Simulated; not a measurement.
## LaSi: an electron-density study

Space group Cmcm. The cell comes from a database of computed structures, not from a measurement.

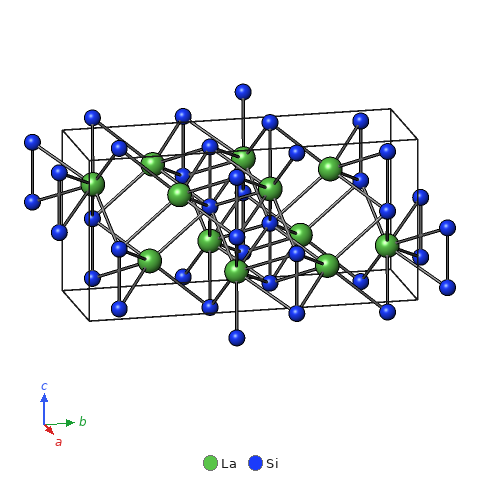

The conventional cell.

Input file:

```
crystal:
  lattice:
    - [4.6049183736, 0.0, 0.0]
    - [0.0, 0.0, -6.64603379]
    - [-2.3024591868, 6.7257934836, 0.0]
  atoms:
    - { symbol: La, position: [0.72501544, 0.75, 0.45003088] }
    - { symbol: La, position: [0.27498456, 0.25, 0.54996912] }
    - { symbol: La, position: [0.44851684, 0.75, 0.89703368] }
    - { symbol: La, position: [0.55148316, 0.25, 0.10296632] }
    - { symbol: Si, position: [0.90868365, 0.06387269, 0.8173673] }
    - { symbol: Si, position: [0.09131635, 0.93612731, 0.1826327] }
    - { symbol: Si, position: [0.09131635, 0.56387269, 0.1826327] }
    - { symbol: Si, position: [0.90868365, 0.43612731, 0.8173673] }
basis:
  ecutwfc: 420
  fft_grid_basis: typed
kpoints:
  mp_grid: { grid: [8, 6, 8] }
hamiltonian:
  xc: pbe
  pseudopotentials: { kind: paw }
scf:
  occupations: { method: gaussian, width: 0.05 }
output:
  forces: true
  stress: true
  eigenvalues: true
  bader: true
  write_density: true
  volumetric_format: npy
  elf: true
```

Launched as:

```sh
dft run input.yaml --threads 2 --pin off --max-ram 4096MiB --backend cpu --events-out ev --progress --plain --runs-dir out
```

The picture shows the conventional cell (a = 4.60 Å, b = 13.45 Å, c = 6.65 Å, α = 90.00°, β = 90.00°, γ = 90.00°).

Computed with an electronic-structure code, DFT PBE, scalar-relativistic, plane waves, PAW.

Core electrons are frozen (PAW), so the maps are meaningful between the atoms, not at the nuclei.

## 1. Bonding charge

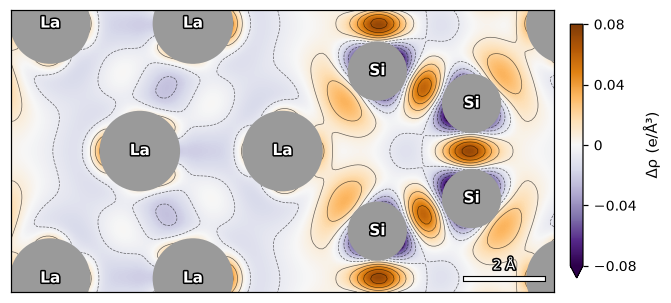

Bonding charge density, ρ(crystal) − Σ ρ(neutral atoms): a map on the (100) plane of the conventional cell, with grey discs over the atomic cores. Cores are masked to 1.0 Å (La) and 0.8 Å (Si).

> What does the deformation density say about the bonding?

Si–Si (2.47 Å): Δρ is +0.07 e/Å³ at the midpoint.
- La–Si (3.15 Å): Δρ is +0.013 e/Å³ at the midpoint, so little or no bond charge builds up halfway.
- Over the whole cell, outside the masked cores, the largest gain, 0.07 e/Å³, lies 1.2 Å from a silicon nucleus, and the largest loss lies at the edge of the masked core of Si.
- The rearranged charge, half the integral of |Δρ|, is about 0.17 e an atom.
- Bader charges: La +1.13 and Si −1.13 e. Among metals such charges hang on how the charge between the atoms is shared out.

## 2. Taking out a sublattice

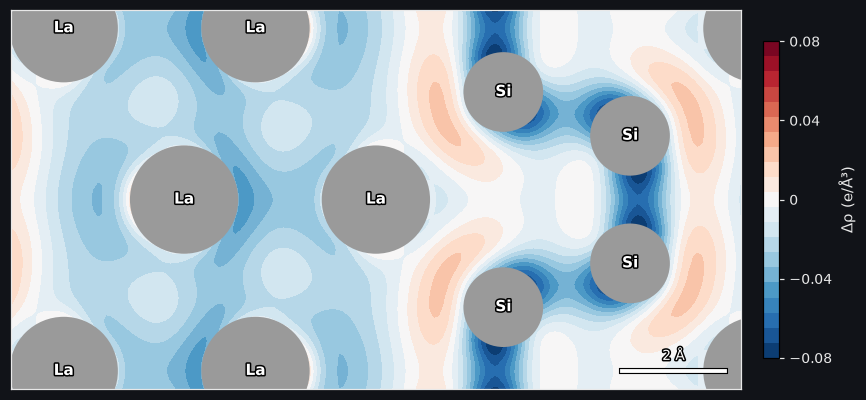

Density of the crystal less the densities of its La sublattice and of the rest (Si), each computed alone with the atoms in place (the rest with spin, the La sublattice without): a map on the (100) plane of the conventional cell, with grey discs over the atomic cores. Cores are masked to 1.0 Å (La) and 0.8 Å (Si).

> Which way does charge flow, and where does it go?

Over the whole cell, outside the masked cores, the largest gain, 0.06 e/Å³, lies 1.0 Å from a silicon nucleus, and the largest loss, 0.08 e/Å³, lies 0.9 Å from a silicon nucleus.
About 0.4 e is rearranged for each La atom.
By Bader's partition La carries +1.13 e, so it gives electrons to the rest. Among metals such charges hang on how the charge between the atoms is shared out.

> What is E(crystal) − E(La sublattice) − E(rest) for each La atom?

E(crystal) − E(La sublattice) − E(rest) is −4.0 eV for each La atom (negative: bound). The references are the frozen sublattices, not the elements, so this isn't a formation energy. A moment in a sublattice run without spin would make it less negative.

## 3. Moving an atom

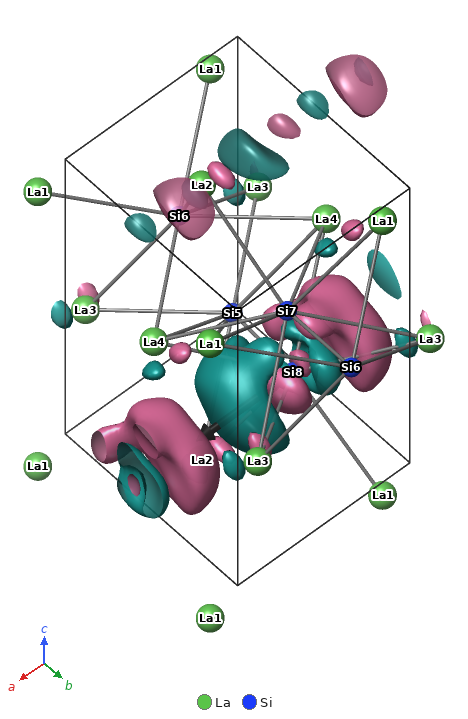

*Si8 was moved by 0.10 Å along [1 0 0] in the axes of the cell drawn (arrow, not to scale). Change of the density less the rigid motion of the neutral atom's own density: teal surfaces at +0.003 and pink ones at −0.003 e/Å³, in the cell of the calculation (origin moved) seen along [111].*

> How do the electrons respond beyond following the atom?

About 0.08 e is rearranged in the cell. Outside the cores the largest gain lies at the edge of the masked core of Si, and the largest loss lies there too, on other sides.

> How much does the computed force on the atom change?

The force on it changes by 0.53 eV/Å along the move, against it: a stiffness of about 5.3 eV/Å² for this sublattice shift.

Run times: 63 s (base cell), 47 s (the rest), 38 s (sublattice La) and 110 s (moved atom), on 2 threads of Intel(R) Xeon(R) Processor @ 2.70GHz, on a shared host.
